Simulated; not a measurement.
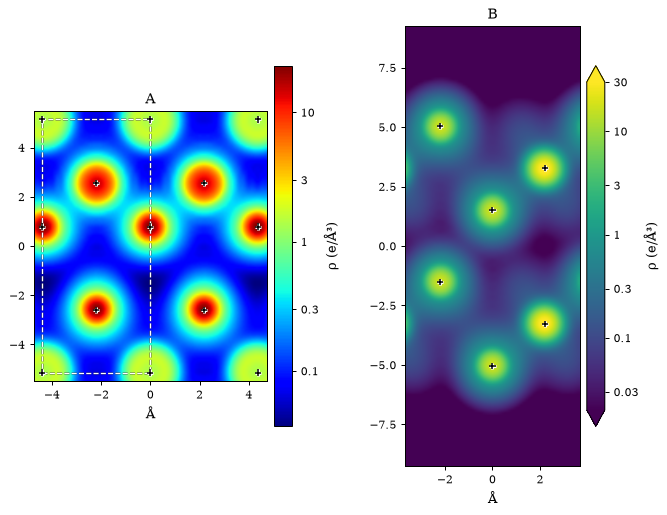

The valence charge density (pseudo) of 2 systems, each on a plane through atoms (crosses mark nuclei in the plane).

All numbers below come from an electronic-structure code, DFT LDA, scalar-relativistic, plane waves, PAW.

System 1: LaSb2Au, the (010) plane of the conventional cell. Space group P4/nmm.

```
CELL_PARAMETERS angstrom
4.38647 0.00000 0.00000
0.00000 4.38647 0.00000
0.00000 0.00000 10.28276
ATOMIC_POSITIONS crystal
La 0.50000 0.00000 0.74821
La 0.00000 0.50000 0.25179
Sb 0.50000 0.00000 0.17163
Sb 0.00000 0.50000 0.82837
Sb 0.00000 0.00000 0.50000
Sb 0.50000 0.50000 0.50000
Au 0.00000 0.00000 0.00000
Au 0.50000 0.50000 0.00000
```

System 2: HfTe2 (slab), the (110) plane of the calculation cell, a cut from vacuum to vacuum. 

```
CELL_PARAMETERS angstrom
3.83471 0.00000 0.00000
-1.91735 3.32095 0.00000
0.00000 0.00000 46.30488
ATOMIC_POSITIONS crystal
Te 0.66667 0.33333 0.39095
Hf 0.00000 0.00000 0.42934
Te 0.33333 0.66667 0.46759
Te 0.66667 0.33333 0.53241
Hf 0.00000 0.00000 0.57066
Te 0.33333 0.66667 0.60905
```

Which map belongs to which system?

Answer. Panel A is system 1, LaSb2Au: the plane holds La, Sb and Au. Sb–Au (2.82 Å): ρ is about 0.34 e/Å³ halfway. Panel B is system 2, HfTe2: the plane holds Te and Hf. Hf–Te (2.84 Å): the density is about 0.37 e/Å³ at the midpoint.

Of two timed runs behind this (LDA cell relaxation; inputs of 6 to 8 atoms), the shorter took 81 s of wall time and the longer 4.3 min, on 2 to 4 threads of Arm Neoverse V1 or Arm Neoverse V2. Launch command of the longer: `dft run input.yaml --threads 2 --pin off --max-ram 5120MiB --backend cpu --events-out ev --progress --plain --runs-dir out`. The hosts were shared with other jobs. The program was a development build.
